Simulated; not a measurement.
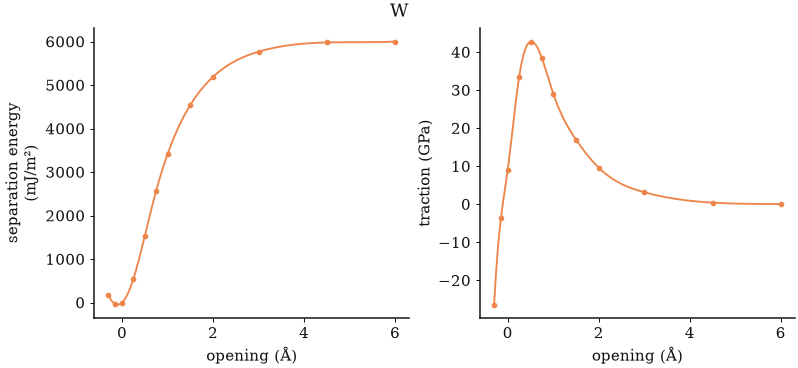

How it was computed, with an electronic-structure code: rigid opening of a crystal across a plane by lengthening cell vector c along the normal, one cut a cell, unrelaxed, by plane-wave density functional theory with PAW datasets, free energies less that of the undisturbed cell; scalar-relativistic. Level: r2SCAN, no spin polarisation.

- wave cutoff: 500 eV
- k mesh: 19×19×4
- occupations: Gaussian
- smearing width: 0.15 eV
- k shift: (0, 0, 0) (mesh steps)
- start: as given
- height of the cut: 0 (fraction of cell vector c)

Starting cell:
```
CELL_PARAMETERS angstrom
2.03000 -2.03000 0.00000
2.03000 0.00000 -2.03000
8.12000 8.12000 8.12000
ATOMIC_POSITIONS crystal
W 0.66667 0.66667 0.08332
W 0.00000 0.00000 0.91665
W 0.33333 0.33333 0.24998
W 0.66667 0.66667 0.58332
W 0.00000 0.00000 0.41665
W 0.33333 0.33333 0.74998
```

Separation energy and traction against opening for W, space group Fm-3m (No. 225).

The energy levels off at about 6000 mJ/m², the work of separating the two rigid halves, or 3000 mJ/m² for each new face on average. The energy falls towards negative values, so the start isn't a stationary minimum along this path. The separation energy is 168.0 mJ/m² at opening −0.30 Å and 6000.8 mJ/m² at 6.00 Å; the lowest computed point is at opening −0.15 Å (−35.2 mJ/m²), and no other minimum shows. The traction goes from −26.43 GPa at opening −0.30 Å to 0.03 GPa at 6.00 Å, not monotonically, with a high of 42.75 GPa at 0.50 Å. The greatest sampled traction is 42.8 GPa.

Caveats: reference crystal is not relaxed.

Timing: 12 of the runs behind this (r2SCAN single point; inputs of 6 atoms) took 33 to 53 s of wall time each (median 42 s), on 2 threads of Arm Neoverse V2. Launch command: `dft run input.yaml --threads 2 --pin off --max-ram 5120MiB --backend cpu --events-out ev --progress --plain --runs-dir out`. The hosts were shared with other jobs. The program was a development build.
